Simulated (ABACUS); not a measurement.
# Run report: I, band-structure run

I (1 atom in the cell), computed with Kohn-Sham DFT of a periodic cell, r2SCAN, SG15 ONCV 1.2 PBE, no spin polarisation (ABACUS 3.10.1).

The structure derives from a Materials Project entry. It belongs to a series of runs on one base structure; here: bands on the converged density.

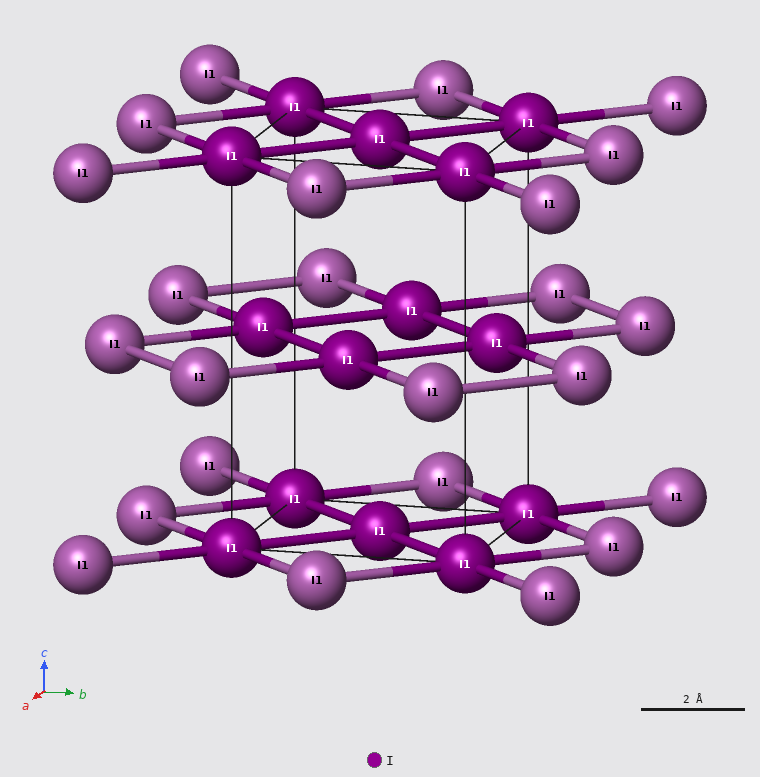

The structure as given in the input (ball-and-stick view of the cell 4 times as large as that of the calculation, set on its symmetry axes, seen slightly off an axis; neighbours outside the cell are drawn fainter; atoms are numbered from 1 in the order of the input). Near neighbours in the crystal (not all of them lie inside the picture): I has 4 I at 3.23 Å.

Results in brief

- outcome: converged
- space group (tolerance 0.01 Å): Fmmm (69)
- electrons treated: 17
- Fermi energy of the self-consistent step: 6.225 eV
- hardware: 4 threads of Intel Xeon (Sapphire Rapids), 16 GiB of memory available, shared host
- wall time: 79 s (CPU time 5.3 min)
- peak memory: 0.48 GiB

The cell holds an odd number of electrons but the run has no spin polarisation.

Input file
```
INPUT_PARAMETERS
suffix              I
calculation         nscf
basis_type          pw
pseudo_dir          ./
symmetry            -1
dft_functional      MGGA_X_R2SCAN+MGGA_C_R2SCAN
ecutwfc             82.0
pseudo_rcut         10
nspin               1
nbands              19
ks_solver           dav
smearing_method     fd
smearing_sigma      0.00367493
scf_thr             1e-08
scf_nmax            100
mixing_type         broyden
mixing_beta         0.7
mixing_tau          1
init_chg            file
pw_diag_thr         1e-07
out_band            1
kpar                4
```

File STRU
```
ATOMIC_SPECIES
I 126.9045 I_ONCV_PBE-1.2.upf

LATTICE_CONSTANT
1.8897261246

LATTICE_VECTORS
0.0000000000 2.3656004428 3.9098401324
2.1922454667 0.0000000000 3.9098401324
2.1922454667 2.3656004428 0.0000000000

ATOMIC_POSITIONS
Direct

I
0.0
1
0.0000000000 0.0000000000 0.0000000000 1 1 1
```

File KPT
```
K_POINTS
18
Line
0.00000000 0.00000000 0.00000000 10 // G
0.50000000 0.00000000 0.50000000 10 // Y
0.50000000 0.11389424 0.61389424 10 // C
0.05041614 0.50000000 0.55041614 10 // D
0.00000000 0.50000000 0.50000000 10 // X
0.00000000 0.00000000 0.00000000 10 // G
0.50000000 0.50000000 0.00000000 10 // Z
0.94958386 0.50000000 0.44958386 10 // D1
0.86227752 0.36227752 0.50000000 10 // H
0.50000000 0.11389424 0.61389424 1 // C
0.50000000 0.88610576 0.38610576 10 // C1
0.50000000 0.50000000 0.00000000 1 // Z
0.00000000 0.50000000 0.50000000 10 // X
0.13772248 0.63772248 0.50000000 1 // H1
0.86227752 0.36227752 0.50000000 10 // H
0.50000000 0.00000000 0.50000000 1 // Y
0.50000000 0.50000000 0.50000000 10 // L
0.00000000 0.00000000 0.00000000 1 // G
```

Run as:
```bash
OMP_NUM_THREADS=1 mpirun -np 4 abacus > log
```

Log
```
ABACUS v3.10.1

               Atomic-orbital Based Ab-initio Computation at UStc

 ------------------------------------------------------------------------------------

 READING GENERAL INFORMATION
                           global_out_dir = OUT.I/
                           global_in_card = INPUT
                               pseudo_dir = ./
                              orbital_dir =
                                    DSIZE = 4
                                    GSIZE = 1

 READING UNITCELL INFORMATION
                                    ntype = 1
                  lattice constant (Bohr) = 1.88973
              lattice constant (Angstrom) = 1

 READING ATOM TYPE 1
                               atom label = I
                      L=0, number of zeta = 1
                      L=1, number of zeta = 1
                      L=2, number of zeta = 1
             number of atom for this type = 1

                        TOTAL ATOM NUMBER = 1
DIRECT COORDINATES
    atom                   x                   y                   z     mag                  vx                  vy                  vz
taud_I1            0.0000000000        0.0000000000        0.0000000000  0.0000        0.0000000000        0.0000000000        0.0000000000

                          Volume (Bohr^3) = 273.663
                             Volume (A^3) = 40.5526

 Lattice vectors: (Cartesian coordinate: in unit of a_0)
                   +0             +2.3656            +3.90984
             +2.19225                  +0            +3.90984
             +2.19225             +2.3656                  +0
 Reciprocal vectors: (Cartesian coordinate: in unit of 2 pi/a_0)
            -0.228077           +0.211363           +0.127882
            +0.228077           -0.211363           +0.127882
            +0.228077           +0.211363           -0.127882
 The esolver type has been set to : ksdft_pw

                PAO radial cut off (Bohr) = 10

 Read in pseudopotential file is I_ONCV_PBE-1.2.upf
                     pseudopotential type = NC
          exchange-correlation functional = PBE
                 nonlocal core correction = 0
                        valence electrons = 17
                                     lmax = 2
                           number of zeta = 0
                     number of projectors = 6
                           L of projector = 0
                           L of projector = 0
                           L of projector = 1
                           L of projector = 1
                           L of projector = 2
                           L of projector = 2
 XC functional updated to : MGGA_X_R2SCAN+MGGA_C_R2SCAN
          exchange-correlation functional = MGGA_X_R2SCAN+MGGA_C_R2SCAN
     initial pseudo atomic orbital number = 0

 SETUP THE ELECTRONS NUMBER
             electron number of element I = 17
       total electron number of element I = 17
            AUTOSET number of electrons:  = 17
                           occupied bands = 9
                                   NBANDS = 19
                                   NLOCAL = 9

%%%%%%%%%%%%%%%%%%%%%%%%%%%%%%%%%%%%%%%%%%%%%%%%%%%%%%%%%%%%%%%%%%%%%%%%%%%%%%%%%%%%%%%%%%%%%%%%%%%%%%%%%%
 Warning: the number of valence electrons in pseudopotential > 7 for I: [Kr] 4d10 5s2 5p5
 Pseudopotentials with additional electrons can yield (more) accurate outcomes, but may be less efficient.
 If you're confident that your chosen pseudopotential is appropriate, you can safely ignore this warning.
%%%%%%%%%%%%%%%%%%%%%%%%%%%%%%%%%%%%%%%%%%%%%%%%%%%%%%%%%%%%%%%%%%%%%%%%%%%%%%%%%%%%%%%%%%%%%%%%%%%%%%%%%%

 SETUP THE PLANE WAVE BASIS
 energy cutoff for charge/potential (unit:Ry) = 328
            fft grid for charge/potential = [ 50, 50, 36 ]
                        fft grid division = [ 1, 1, 1 ]
        big fft grid for charge/potential = [ 50, 50, 36 ]
                                     nbxx = 90000
                                     nrxx = 90000

 SETUP PLANE WAVES FOR CHARGE/POTENTIAL
                    number of plane waves = 27469
                         number of sticks = 1271

 PARALLEL PW FOR CHARGE/POTENTIAL
     PROC   COLUMNS(POT)             PW
        1           1271          27469
 --------------- sum -------------------
        1           1271          27469
                            number of |g| = 3712
                                  max |g| = 29.6594
                                  min |g| = 0

----------- Double Check Mixing Parameters Begin ------------
mixing_type: broyden
mixing_beta: 0.7
mixing_gg0: 1
mixing_gg0_min: 0.1
mixing_ndim: 8
----------- Double Check Mixing Parameters End ------------

 SETUP K-POINTS
                                    nspin = 1
                                   nkstot = 135
K-POINTS DIRECT COORDINATES
 KPOINTS    DIRECT_X    DIRECT_Y    DIRECT_Z  WEIGHT
       1  0.00000000  0.00000000  0.00000000  1.0000
       2  0.05000000  0.00000000  0.05000000  1.0000
       3  0.10000000  0.00000000  0.10000000  1.0000
       4  0.15000000  0.00000000  0.15000000  1.0000
       5  0.20000000  0.00000000  0.20000000  1.0000
       6  0.25000000  0.00000000  0.25000000  1.0000
       7  0.30000000  0.00000000  0.30000000  1.0000
       8  0.35000000  0.00000000  0.35000000  1.0000
       9  0.40000000  0.00000000  0.40000000  1.0000
      10  0.45000000  0.00000000  0.45000000  1.0000
      11  0.50000000  0.00000000  0.50000000  1.0000
      12  0.50000000  0.01138942  0.51138942  1.0000
      13  0.50000000  0.02277885  0.52277885  1.0000
      14  0.50000000  0.03416827  0.53416827  1.0000
      15  0.50000000  0.04555770  0.54555770  1.0000
      16  0.50000000  0.05694712  0.55694712  1.0000
      17  0.50000000  0.06833654  0.56833654  1.0000
      18  0.50000000  0.07972597  0.57972597  1.0000
      19  0.50000000  0.09111539  0.59111539  1.0000
      20  0.50000000  0.10250482  0.60250482  1.0000
      21  0.50000000  0.11389424  0.61389424  1.0000
      22  0.45504161  0.15250482  0.60754643  1.0000
      23  0.41008323  0.19111539  0.60119862  1.0000
      24  0.36512484  0.22972597  0.59485081  1.0000
      25  0.32016646  0.26833654  0.58850300  1.0000
      26  0.27520807  0.30694712  0.58215519  1.0000
      27  0.23024968  0.34555770  0.57580738  1.0000
      28  0.18529130  0.38416827  0.56945957  1.0000
      29  0.14033291  0.42277885  0.56311176  1.0000
      30  0.09537453  0.46138942  0.55676395  1.0000
[... 105 further k points ...]

           k-point number in this process = 34
       minimum distributed K point number = 33

[... K-POINTS CARTESIAN COORDINATES: 34 rows ...]

[... K-POINTS DIRECT COORDINATES: 34 rows ...]

 SETUP PLANE WAVES FOR WAVE FUNCTIONS
     energy cutoff for wavefunc (unit:Ry) = 82
              fft grid for wave functions = [ 50, 50, 36 ]
                    number of plane waves = 4375
                         number of sticks = 375

 PARALLEL PW FOR WAVE FUNCTIONS
     PROC   COLUMNS(POT)             PW
        1            375           4375
 --------------- sum -------------------
        1            375           4375

 SETUP NONLOCAL PSEUDOPOTENTIALS IN PLANE WAVE BASIS
 I non-local projectors:
 projector 1 L=0
 projector 2 L=0
 projector 3 L=1
 projector 4 L=1
 projector 5 L=2
 projector 6 L=2
      TOTAL NUMBER OF NONLOCAL PROJECTORS = 18

 Init Non-Local PseudoPotential table :
 Init Non-Local-Pseudopotential done.

                                     npwx = 3444

 -------------------------------------------
 NONSELF-CONSISTENT
 -------------------------------------------
                                 init_chg = file
 try to read charge from file
 Read in the charge density: OUT.I//I-CHARGE-DENSITY.restart
 try to read kinetic energy density from file
 Read in the kinetic energy density: OUT.I//I-TAU-DENSITY.restart

 PW ALGORITHM --------------- ION=   1  ELEC=   1--------------------------------
 k(1/135) Iter steps (avg)=15 threshold=1e-07
 k(2/135) Iter steps (avg)=16 threshold=1e-07
 k(3/135) Iter steps (avg)=23 threshold=1e-07
 k(4/135) Iter steps (avg)=26 threshold=1e-07
 k(5/135) Iter steps (avg)=17 threshold=1e-07
 k(6/135) Iter steps (avg)=16 threshold=1e-07
 k(7/135) Iter steps (avg)=25 threshold=1e-07
 k(8/135) Iter steps (avg)=18 threshold=1e-07
 k(9/135) Iter steps (avg)=18 threshold=1e-07
 k(10/135) Iter steps (avg)=17 threshold=1e-07
 k(11/135) Iter steps (avg)=25 threshold=1e-07
 k(12/135) Iter steps (avg)=21 threshold=1e-07
 k(13/135) Iter steps (avg)=21 threshold=1e-07
 k(14/135) Iter steps (avg)=18 threshold=1e-07
 k(15/135) Iter steps (avg)=18 threshold=1e-07
 k(16/135) Iter steps (avg)=17 threshold=1e-07
 k(17/135) Iter steps (avg)=16 threshold=1e-07
 k(18/135) Iter steps (avg)=16 threshold=1e-07
 k(19/135) Iter steps (avg)=15 threshold=1e-07
 k(20/135) Iter steps (avg)=15 threshold=1e-07
 k(21/135) Iter steps (avg)=15 threshold=1e-07
 k(22/135) Iter steps (avg)=17 threshold=1e-07
 k(23/135) Iter steps (avg)=18 threshold=1e-07
 k(24/135) Iter steps (avg)=18 threshold=1e-07
 k(25/135) Iter steps (avg)=20 threshold=1e-07
 k(26/135) Iter steps (avg)=21 threshold=1e-07
 k(27/135) Iter steps (avg)=20 threshold=1e-07
 k(28/135) Iter steps (avg)=19 threshold=1e-07
 k(29/135) Iter steps (avg)=16 threshold=1e-07
 k(30/135) Iter steps (avg)=15 threshold=1e-07
 k(31/135) Iter steps (avg)=18 threshold=1e-07
 k(32/135) Iter steps (avg)=19 threshold=1e-07
 k(33/135) Iter steps (avg)=19 threshold=1e-07
 k(34/135) Iter steps (avg)=21 threshold=1e-07
[... levels at 34 k points of this process ...]

 Density error is 0.00000000000
                          Error Threshold = 1.00000000000e-07
----------------------------------------------------------
     Energy           Rydberg                 eV
----------------------------------------------------------
 E_KohnSham     -197.9797621178      -2693.6528534871
 E_KS(sigma->0) -197.9794623727      -2693.6487752452
 E_Harris       -197.9797621178      -2693.6528534871
 E_band         -27.3976087213       -372.7635901836
 E_one_elec     -106.7088958837      -1451.8490113073
 E_Hartree      52.7378603981        717.5354017425
 E_xc           -18.9533277621       -257.8732536259
 E_Ewald        -125.0547993798      -1701.4578338127
 E_entropy(-TS) -0.0005994903        -0.0081564837
 E_descf        0.0000000000         0.0000000000
 E_exx          0.0000000000         0.0000000000
 E_Fermi        0.4403830152         5.9917183086
----------------------------------------------------------

 charge density convergence is achieved
 final etot is -2693.6528535 eV
 EFERMI = 5.9917183086 eV

 STATE ENERGY(eV) AND OCCUPATIONS    NSPIN == 1
 1/34 kpoint (Cartesian) = 0.0000 0.0000 0.0000 (3431 pws)
       1       -38.1330      0.0148148
       2       -38.0998      0.0148148
       3       -37.8557      0.0148148
       4       -37.8374      0.0148148
       5       -37.7758      0.0148148
       6       -7.92645      0.0148148
       7        4.51660      0.0148148
       8        7.30085    6.30531e-14
       9        7.62624    9.40560e-17
      10        11.7780    8.16099e-53
      11        15.2766    3.33519e-83
      12        15.7470    2.73742e-87
      13        20.0606        0.00000
      14        20.1299        0.00000
      15        20.3828        0.00000
      16        21.3568        0.00000
      17        25.9865        0.00000
      18        26.4466        0.00000
      19        29.7456        0.00000

 2/34 kpoint (Cartesian) = 0.0000 0.021136 0.0000 (3429 pws)
       1       -38.1317      0.0148148
       2       -38.1002      0.0148148
       3       -37.8559      0.0148148
       4       -37.8376      0.0148148
       5       -37.7753      0.0148148
       6       -7.87717      0.0148148
       7        4.55202      0.0148148
       8        7.10331    3.27746e-12
       9        7.40369    8.06263e-15
      10        11.8717    1.25303e-53
      11        15.5999    5.18535e-86
      12        16.0382        0.00000
      13        19.0497        0.00000
      14        19.3085        0.00000
      15        21.6219        0.00000
      16        22.2384        0.00000
      17        23.9193        0.00000
      18        28.4924        0.00000
      19        29.8284        0.00000

 3/34 kpoint (Cartesian) = 0.0000 0.042273 0.0000 (3435 pws)
       1       -38.1280      0.0148148
       2       -38.1013      0.0148148
       3       -37.8565      0.0148148
       4       -37.8381      0.0148148
       5       -37.7739      0.0148148
       6       -7.73094      0.0148148
       7        4.65533      0.0148148
       8        6.59476    8.56497e-08
       9        6.83442    7.09709e-10
      10        12.1185    8.99960e-56
      11        16.4855        0.00000
      12        16.8147        0.00000
      13        18.0222        0.00000
      14        18.2624        0.00000
      15        21.7946        0.00000
      16        23.1282        0.00000
      17        23.6721        0.00000
      18        30.0764        0.00000
      19        30.3260        0.00000

 4/34 kpoint (Cartesian) = 0.0000 0.063409 0.0000 (3429 pws)
       1       -38.1222      0.0148148
       2       -38.1031      0.0148148
       3       -37.8575      0.0148148
       4       -37.8389      0.0148148
       5       -37.7717      0.0148148
       6       -7.49282      0.0148148
       7        4.81756      0.0148148
       8        5.93352      0.0112897
       9        6.09056     0.00180238
      10        12.4738    7.38478e-59
      11        17.1757        0.00000
      12        17.3008        0.00000
      13        17.6825        0.00000
      14        17.7741        0.00000
      15        20.1392        0.00000
      16        24.7786        0.00000
      17        25.2772        0.00000
      18        28.8249        0.00000
      19        30.4883        0.00000

 5/34 kpoint (Cartesian) = 0.0000 0.084545 0.0000 (3427 pws)
       1       -38.1149      0.0148148
       2       -38.1054      0.0148148
       3       -37.8587      0.0148148
       4       -37.8400      0.0148148
       5       -37.7689      0.0148148
       6       -7.17219      0.0148148
       7        5.02371      0.0148148
       8        5.24232      0.0148148
       9        5.29225      0.0148148
      10        12.9105    1.18712e-62
      11        16.4580        0.00000
      12        16.5282        0.00000
      13        17.1982        0.00000
      14        19.3408        0.00000
      15        20.3183        0.00000
      16        26.5467        0.00000
      17        26.8643        0.00000
      18        27.0145        0.00000
      19        29.0839        0.00000

 6/34 kpoint (Cartesian) = 0.0000 0.10568 0.0000 (3427 pws)
       1       -38.1079      0.0148148
       2       -38.1068      0.0148148
       3       -37.8600      0.0148148
       4       -37.8411      0.0148148
       5       -37.7659      0.0148148
       6       -6.78434      0.0148148
       7        4.50474      0.0148148
       8        4.59405      0.0148148
       9        5.25324      0.0148148
      10        13.3536    1.68355e-66
      11        15.7416    3.04920e-87
      12        15.9209    8.45750e-89
      13        16.0987        0.00000
      14        21.1095        0.00000
      15        21.7427        0.00000
      16        24.9579        0.00000
      17        27.4087        0.00000
      18        28.4758        0.00000
      19        28.8666        0.00000

[... levels at 28 further k points ...]

 --------------------------------------------
 !FINAL_ETOT_IS -2693.652853487081 eV
 --------------------------------------------

 Output bands in file: OUT.I/BANDS_1.dat
```

Standard output
```
ABACUS v3.10.1

               Atomic-orbital Based Ab-initio Computation at UStc

 dft_functional readin is: MGGA_X_R2SCAN+MGGA_C_R2SCAN
 dft_functional in pseudopot file is: PBE
 Please make sure this is what you need

%%%%%%%%%%%%%%%%%%%%%%%%%%%%%%%%%%%%%%%%%%%%%%%%%%%%%%%%%%%%%%%%%%%%%%%%%%%%%%%%%%%%%%%%%%%%%%%%%%%%%%%%%
 Warning: the number of valence electrons in pseudopotential > 7 for I: [Kr] 4d10 5s2 5p5
 Pseudopotentials with additional electrons can yield (more) accurate outcomes, but may be less efficient.
 If you're confident that your chosen pseudopotential is appropriate, you can safely ignore this warning.
%%%%%%%%%%%%%%%%%%%%%%%%%%%%%%%%%%%%%%%%%%%%%%%%%%%%%%%%%%%%%%%%%%%%%%%%%%%%%%%%%%%%%%%%%%%%%%%%%%%%%%%%%

 UNIFORM GRID DIM        : 50 * 50 * 36
 UNIFORM GRID DIM(BIG)   : 50 * 50 * 36
func,idMGGA_X_R2SCAN 497
func,idMGGA_C_R2SCAN 498
 ---------------------------------------------------------
 ---------------------------------------------------------
 SPIN    KPOINTS         PROCESSORS  THREADS
 1       135             4           4
 ---------------------------------------------------------
 Use plane wave basis
 ---------------------------------------------------------
 ELEMENT NATOM       XC
 I       1
 ---------------------------------------------------------
 Initial plane wave basis and FFT box
 ---------------------------------------------------------
 -------------------------------------------
 NONSELF-CONSISTENT :
 -------------------------------------------
 START CHARGE      : file
 ITER       ETOT/eV          EDIFF/eV         DRHO         DKIN     TIME/s
 DA1     -2.69365285e+03   0.00000000e+00   0.0000e+00   0.0000e+00  78.18
```
